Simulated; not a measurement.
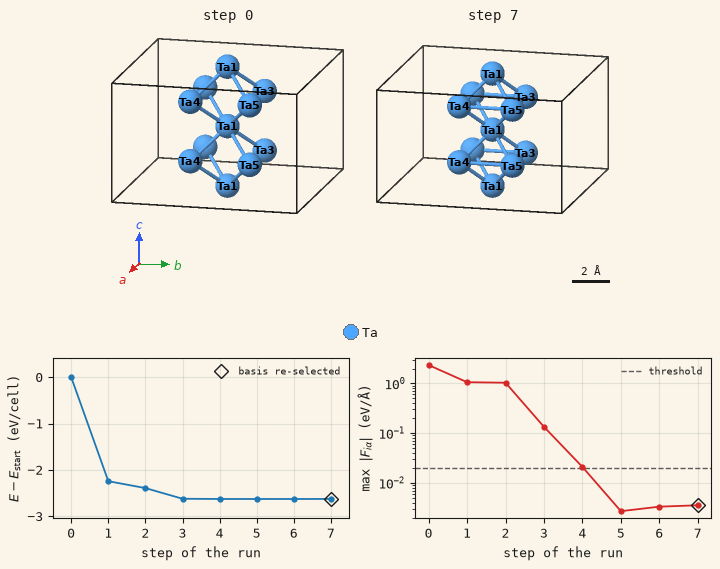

First and last geometry of a relaxation of a wire of composition Ta, with the history of the run. Style: ball-and-stick. Shown: the 2 repeat of the cell, with the vacuum cut short, slightly off an axis.

Case: wire along [0 0 1], 5 atoms a period.

The calculation used DFT PBE, scalar-relativistic, plane waves, PAW.

The input:
```yaml
crystal:
  lattice:
    - [12.3, 0.0, 0.0]
    - [0.0, 12.6, 0.0]
    - [0.0, 0.0, 3.3187896401]
  atoms:
    - { symbol: Ta, position: [0.5, 0.5, 0.0] }
    - { symbol: Ta, position: [0.365089852, 0.3683019984, 0.5] }
    - { symbol: Ta, position: [0.365089852, 0.6316980016, 0.5] }
    - { symbol: Ta, position: [0.634910148, 0.3683019984, 0.5] }
    - { symbol: Ta, position: [0.634910148, 0.6316980016, 0.5] }
basis:
  ecutwfc: 420
kpoints:
  mp_grid: { grid: [1, 1, 16] }
hamiltonian:
  xc: pbe
scf:
  occupations: { method: gaussian, width: 0.05 }
output:
  forces: true
  stress: true
  eigenvalues: true
  populations: true
  write_density: true
  write_potential: true
  elf: true
  volumetric_format: npy
relax:
  adjacent_minimum: "off"
  f_tol: 0.02
  max_steps: 45
  cell: { fix: [a, b, alpha, beta, gamma], stress_tol: 0.03 }
```

Command:
```bash
dft run input.yaml --threads 4 --pin off --max-ram 11264MiB --backend cpu --events-out ev --progress --plain --runs-dir out
```

What do the curves and the structures tell?

Answer. It converged. The largest moves, 0.25 Å, are those of Ta2, Ta3, Ta4 and Ta5. Along the periodic axis the drawn cell goes c 6.638 → 6.251 Å (−5.8 %). Some distances before and after: Ta2–Ta4 3.319 → 2.956 Å, Ta2–Ta3 3.319 → 2.967 Å, Ta1–Ta2 2.874 → 2.613 Å, Ta1–Ta1 3.319 → 3.126 Å. Among the angles between lasting bonds that change: Ta1–Ta2–Ta1 70.5° → 73.5°. The energy falls by 2.625 eV per cell of the calculation in 6 accepted moves (7 points after the start). Largest force component: 2.3 eV/Å at the start, 0.0035 eV/Å at the end. The SCF was repeated once at an unchanged geometry on a basis and grid sized afresh for the cell, which shifted the energy by 1.1 meV per cell of the calculation at most. Cost: 37 s on 4 threads of Arm Neoverse V1, with other jobs on the host, peak memory 0.88 GiB.

Limits of the set-up: the k-point mesh may be coarse for a cell with partly filled bands.
